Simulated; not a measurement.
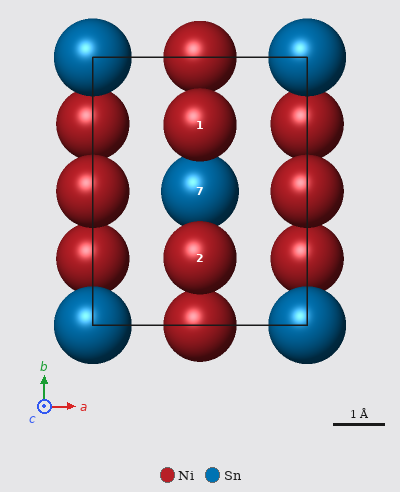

**Figure 1.** The structure (spheres-only view of the cell of the calculation, along the c axis; atoms are numbered from 1 in the order of the input).

# Run report: Ni₃Sn, single-point calculation

System: Ni₃Sn (8 atoms in the cell).
Method: DFT PBE, scalar-relativistic, plane waves, PAW, no spin polarisation.

The structure derives from a Materials Project entry. The run did not end well. It belongs to a series of runs on one base structure; here: input fault: an unconverged density accepted at the iteration limit. Figures and captions count atoms from 1; the log counts them from 0 in places.

Output
```
Warning: output.stress: scf.convergence.accept_max_iter lets an SCF close with its threshold on dr2 unmet. What such a close leaves in the stress no threshold then bounds, and a free energy that looks settled does not show it. To mend it, remove scf.convergence.accept_max_iter
settings of this run that can trade accuracy for cost: scf.convergence.accept_max_iter: true. Do not mix this run's numbers with those of runs without the same settings; the input reference describes each key
Engine: dft, x86_64-unknown-linux-gnu
Pseudopotentials: kind: paw
Pseudopotential: Ni, paw, valence charge 18, recommended cutoff 420 eV (normal), Ni.paw
Pseudopotential: Sn, paw, valence charge 14, recommended cutoff 420 eV (normal), Sn.paw
Functional definition: PBE
  parameter kappa = 0.804
  parameter beta = 0.06672455060314922
  exchange = pbe_x(kappa = kappa, mu = beta*pi^2/3)
  correlation = pbe_c(beta = beta)
Crystal: 8 atoms, lattice volume = 100.286 Å³
Basis set: ecut = 420 eV, 1981 PW (Γ), exchange–correlation on 60×72×64 points (8 copies of the dense FFT grid, shifted against one another)
Bands: 82, of which v1, the nominal top of the filled ones, is band 68 counted from 1 (67 counted from 0)
Symmetry: 8 space group operations
Space group: Pmmn (ITA 59), of the structure as read, at distance tolerance 4.6e-5 Å
k-points: 125 of 512
Non-local potential: Ni, projectors of the file, l = 0: 3, l = 1: 2, l = 2: 3, l = 3: 1
Non-local potential: Sn, projectors of the file, l = 0: 2, l = 1: 2, l = 2: 2, l = 3: 2
PAW form: soft (Blöchl's): semilocal exchange-correlation on the pseudo side does not see the compensation charge
PAW one-centre angular grid: Ni, 590 points (default); XC on 64 Gauss nodes
PAW one-centre angular grid: Sn, 590 points (default); XC on 64 Gauss nodes
Initial density: superposition of atomic densities (neutral atoms: chi_scale 0, normalization atom)
Initial wavefunctions: pseudopotential atomic-orbital guess
Functional: x = pbe(κ = 0.804, μ = 0.2195149727645171), c = pbe(β = 0.06672455060314922)
SCF iter   1: F=—  HF=-47091.014636 eV  |F-HF|=—  |Δ(HF+E_count)|=         —  Δρ=1.44e-1  dr2=1.79e1  ethr=3.10e-3  ⟨swp⟩=6.8  Hψ=101807  notcnv=0
preconditioner: auto → Kerker (q_TF=auto, 2.870 Å⁻¹)  [metal: Δε(μ)=0.026 eV  Ē_g=11.835 eV  σ=0.100 eV  W_gap=0.15  n_scr=38 (ndim 8)  ℏωp=34.8 eV  f_vac=0.000  D(μ)=3.37/eV (n_scr^D=28)]
SCF iter   2: F=-47085.719839 eV  HF=-47089.089053 eV  |F-HF|=3.37e0  |Δ(HF+E_count)|=    1.93e0  Δρ=5.45e-2  dr2=4.15e0  ethr=3.10e-3  ⟨swp⟩=6.9  Hψ=79061  notcnv=0
stopped at the declared iteration budget: scf.max_iter = 2 spent with dr2 = 4.1e0 eV against the standard gate 1.0e-7 eV (scf.convergence.accept_max_iter; the run is reported unconverged — every observable carries the unconverged density's error)
SCF 1 stopped at its iteration budget after 2 iterations (unconverged): F = -47085.719839 eV  dr2 = 4.15e0
  greatest PAW one-centre occupation: 1.001 electrons in one spin orbital (limit 2), on the Ni atom at site 5 (counted from 0), in its partial waves of l = 1
SCF stopped at the declared iteration budget after 2 iterations (unconverged)
Free energy (F): -47085.719839 eV
Harris-Foulkes:  -47089.089053 eV  (|F-HF|=3.37e0)
Internal energy: -47085.699923 eV  (E = F + TS)
E sigma→0 (E₀):  -47085.709881 eV
Entropy (-TS):   -0.019916 eV (-2.490 meV/atom)
Fermi energy:    17.748053 eV
--- Per-component energies (eV) ---
  E_band       = -1662.598611
  E_kinetic    = 2095.182894
  E_local      = -23191.469002  (includes V_loc(G=0)·N_el)
  E_nonlocal   = 3855.247079
  E_hartree    = 10312.373783
  E_xc         = -1268.123477
  E_vxc        = -842.272120  (∫ρ·V_xc dr)
  E_paw        = -18127.084897  (= ΣΔE_a)
  E_vpaw       = -3923.691194  (= ΣTr[D̂ρ^β])
  E_aug_tail   = 0.003036  (compensation charges beyond the density's cutoff)
  E_ewald      = -20761.829338
  E_smearing   = -0.019916  (= −TS)
  E_closure    = 0.000001  (closes the sum)
  Σ components = -47085.719839   (vs F -47085.719839, Δ=0.00e0)
--- Forces (eV/Å), atoms counted from 1 ---
  atom   1  Ni     0.00000000    -0.06696705     0.33637069
  atom   2  Ni    -0.00000000     0.06696705     0.33637069
  atom   3  Ni     0.00000000     0.06696705    -0.33637069
  atom   4  Ni     0.00000000    -0.06696705    -0.33637069
  atom   5  Ni     0.00000000     0.00000000     0.48014129
  atom   6  Ni     0.00000000     0.00000000    -0.48014129
  atom   7  Sn     0.00000000     0.00000000    -0.04449490
  atom   8  Sn     0.00000000     0.00000000     0.04449490
  max |Σ_I F_I| component: 0.00e0 eV/Å
--- Stress (GPa, compression-positive) ---
       12.434059       0.000000       0.000000
        0.000000      11.742355       0.000000
        0.000000       0.000000      10.312860
  P = ⅓ Tr σ = 11.4964 GPa (114.964 kbar)
--- Band table (eV; the first three rows and the last of 125) ---
  k-point 0: bands = ["-85.2765", "-85.2704", "-85.2693", "-85.2643", "-85.1616", "-85.1607", "-45.7663", "-45.7595", "-45.7559", "-45.7464", "-45.7417", "-45.7357", "-45.7304", "-45.7267", "-45.7192", "-45.7011", "-45.6892", "-45.6778", "-45.6576", "-45.6423", "-45.6105", "-45.6094", "-45.5767", "-45.5754", "-1.6045", "-1.5872", "-1.5869", "-1.5853", "-1.5700", "-1.5553", "-1.5483", "-1.5442", "-1.5205", "-1.5079", "6.8424", "10.6500", "12.3320", "13.6799", "14.1434", "14.1878", "14.2993", "14.4456", "14.4460", "14.5560", "14.7133", "15.1987", "15.2415", "15.3070", "15.4875", "15.4990", "15.8136", "15.8173", "15.8892", "15.9297", "15.9454", "16.2665", "16.5097", "16.5179", "16.5643", "16.6822", "16.8389", "16.9495", "16.9585", "16.9695", "17.0011", "17.2549", "17.3500", "17.5263", "18.0362", "19.0241", "20.6919", "21.7352", "22.3819", "22.5569", "22.9332", "23.3664", "23.4164", "23.9453", "24.6831", "24.7410", "24.7481", "27.7241"]
  k-point 1: bands = ["-85.2764", "-85.2704", "-85.2693", "-85.2643", "-85.1616", "-85.1607", "-45.7661", "-45.7592", "-45.7558", "-45.7463", "-45.7422", "-45.7354", "-45.7316", "-45.7262", "-45.7194", "-45.7012", "-45.6888", "-45.6781", "-45.6565", "-45.6419", "-45.6105", "-45.6093", "-45.5775", "-45.5758", "-1.6026", "-1.5875", "-1.5871", "-1.5838", "-1.5690", "-1.5553", "-1.5512", "-1.5440", "-1.5212", "-1.5080", "6.9609", "10.5945", "12.4419", "13.1559", "14.1460", "14.1656", "14.2411", "14.4681", "14.5729", "14.6023", "14.8817", "15.1917", "15.2056", "15.2448", "15.3066", "15.5582", "15.7607", "15.7964", "15.9076", "15.9378", "15.9834", "16.2921", "16.5020", "16.5050", "16.5593", "16.8264", "16.8296", "16.9656", "16.9752", "17.0278", "17.0508", "17.2419", "17.2561", "17.3623", "18.0198", "19.8558", "20.5257", "20.9770", "21.2910", "22.7635", "23.1687", "23.9425", "23.9848", "24.0394", "24.2174", "24.7056", "25.1948", "28.5322"]
  k-point 2: bands = ["-85.2763", "-85.2704", "-85.2694", "-85.2643", "-85.1616", "-85.1608", "-45.7655", "-45.7585", "-45.7555", "-45.7462", "-45.7434", "-45.7348", "-45.7345", "-45.7249", "-45.7202", "-45.7012", "-45.6873", "-45.6788", "-45.6542", "-45.6408", "-45.6106", "-45.6091", "-45.5795", "-45.5768", "-1.5980", "-1.5885", "-1.5870", "-1.5797", "-1.5671", "-1.5584", "-1.5555", "-1.5432", "-1.5232", "-1.5084", "7.3089", "10.3016", "12.5296", "12.7603", "13.8925", "14.0236", "14.2681", "14.5117", "14.7334", "14.7895", "15.0280", "15.0351", "15.0723", "15.1117", "15.2649", "15.6518", "15.6553", "15.7657", "15.8890", "15.9477", "16.0813", "16.3517", "16.4616", "16.4864", "16.5580", "16.6768", "16.7900", "16.8099", "17.0008", "17.1295", "17.1536", "17.2495", "17.3923", "17.7515", "17.9880", "19.7554", "19.9583", "20.8698", "21.3695", "22.0186", "23.0315", "23.8258", "24.2569", "24.2919", "24.3080", "26.1672", "26.6191", "28.0527"]
  k-point 124: bands = ["-85.2702", "-85.2702", "-85.2697", "-85.2697", "-85.1615", "-85.1615", "-45.7656", "-45.7656", "-45.7535", "-45.7535", "-45.7257", "-45.7257", "-45.7163", "-45.7163", "-45.7071", "-45.7071", "-45.7065", "-45.7065", "-45.6436", "-45.6436", "-45.6143", "-45.6142", "-45.5788", "-45.5788", "-1.5785", "-1.5785", "-1.5727", "-1.5727", "-1.5514", "-1.5514", "-1.5431", "-1.5431", "-1.5361", "-1.5361", "10.2476", "10.2476", "12.4844", "12.4844", "12.7628", "12.7628", "13.4528", "13.4528", "14.8675", "14.8675", "15.0881", "15.0881", "15.1725", "15.1725", "15.4819", "15.4819", "15.4888", "15.4888", "15.9727", "15.9727", "16.1265", "16.1265", "16.3983", "16.3983", "16.4553", "16.4553", "16.8514", "16.8514", "17.0676", "17.0676", "17.0692", "17.0692", "17.3005", "17.3005", "17.3565", "17.3565", "17.4966", "17.4966", "25.6310", "25.6310", "25.6463", "25.6463", "26.5841", "26.5841", "26.9873", "26.9873", "29.1722", "29.1722"]
settings of this run that can trade accuracy for cost: scf.convergence.accept_max_iter: true. Do not mix this run's numbers with those of runs without the same settings; the input reference describes each key
```

This output came from the following input.

Input file
```yaml
crystal:
  lattice:
    - [4.22470335, 0.0, 0.0]
    - [0.0, 5.27822197, 0.0]
    - [0.0, 0.0, 4.4973683]
  atoms:
    - { symbol: Ni, position: [0.5, 0.74814595, 0.83104506] }
    - { symbol: Ni, position: [0.5, 0.25185405, 0.83104506] }
    - { symbol: Ni, position: [0.0, 0.75185405, 0.16895494] }
    - { symbol: Ni, position: [0.0, 0.24814595, 0.16895494] }
    - { symbol: Ni, position: [0.0, 0.5, 0.69570259] }
    - { symbol: Ni, position: [0.5, 0.0, 0.30429741] }
    - { symbol: Sn, position: [0.5, 0.5, 0.32969023] }
    - { symbol: Sn, position: [0.0, 0.0, 0.67030977] }
basis:
  ecutwfc: 420
kpoints:
  mp_grid: { grid: [8, 8, 8] }
hamiltonian:
  xc: pbe
scf:
  occupations: { method: gaussian, width: 0.1 }
  max_iter: 2
  convergence: { accept_max_iter: true }
  initial_density: { chi_scale: 0, normalization: atom }
output:
  forces: true
  stress: true
  eigenvalues: true
```

Run as:
```bash
dft run input.yaml --threads 2 --pin off --max-ram 5120MiB --backend cpu --events-out ev --progress --plain --runs-dir out
```

What the run reported

```json
{"quantity": "outcome", "value": "not converged"}
{"quantity": "space group (tolerance 0.01 Å)", "value": "Pmmn (59)"}
{"quantity": "electrons treated", "value": "136"}
{"quantity": "free energy", "value": "−47085.7198 eV"}
{"quantity": "Fermi energy", "value": "17.748 eV"}
{"quantity": "pressure", "value": "11.50 GPa"}
{"quantity": "largest force (length of the vector)", "value": "0.480 eV/Å"}
{"quantity": "hardware", "value": "2 threads of Intel Xeon @ 2.70GHz, 189 GiB of memory available, shared host"}
{"quantity": "wall time", "value": "57 s (CPU time 1.9 min)"}
{"quantity": "peak memory", "value": "1.1 GiB"}
```

Diagnosis

The run did not converge. Its last values are not results.
